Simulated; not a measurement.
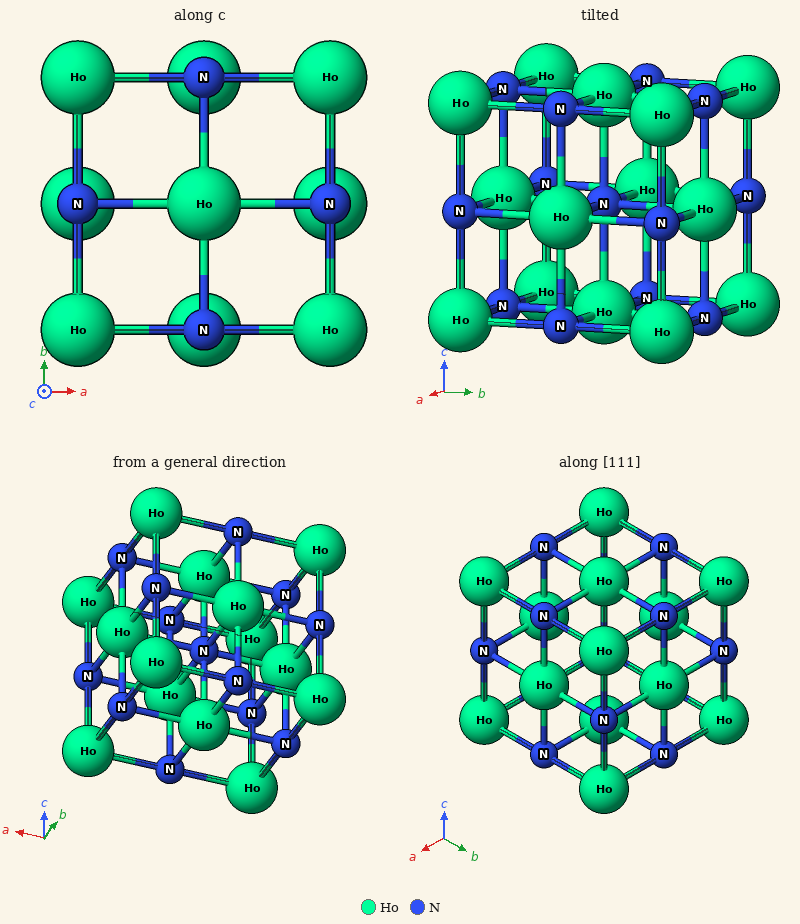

We look at a ball-and-stick model of the crystal along the c axis, slightly off an axis, from a general direction and along [111]. Atoms at the boundary of the conventional unit cell (the box) are drawn once for each face, edge or corner they touch.

Lattice: a = 4.87 Å, b = 4.87 Å, c = 4.87 Å, α = 90.00°, β = 90.00°, γ = 90.00°.

Q: What composition does the cell have?

A: HoN. The cell holds 4 Ho, 4 N, counting shared atoms by their share.

Q: Identify the Bravais lattice.

A: Face-centred cubic.

Q: Give the space group.

A: Fm-3m (No. 225), with Ho on 4a and N on 4b.

Q: To which structure type does it belong?

A: Rock salt (NaCl type).

Q: What are the neighbours of N?

A: Each N has six Ho in an octahedral arrangement at about 2.4 Å.

Q: What kind of network do the bonds form?

A: The bonds build a three-dimensional framework.

Starting structure: a structure as deposited in the Crystallography Open Database. Earlier steps of the study may have refined or changed the cell and positions. It was set up as input for a calculation with the program.

Run time: the run behind this (2 atoms in its input) lasted 5.5 s of wall time on 2 threads of Intel Xeon Platinum 8581C (Emerald Rapids), with a peak memory of 0.32 GiB. The host was shared with other jobs. The program was a development build.
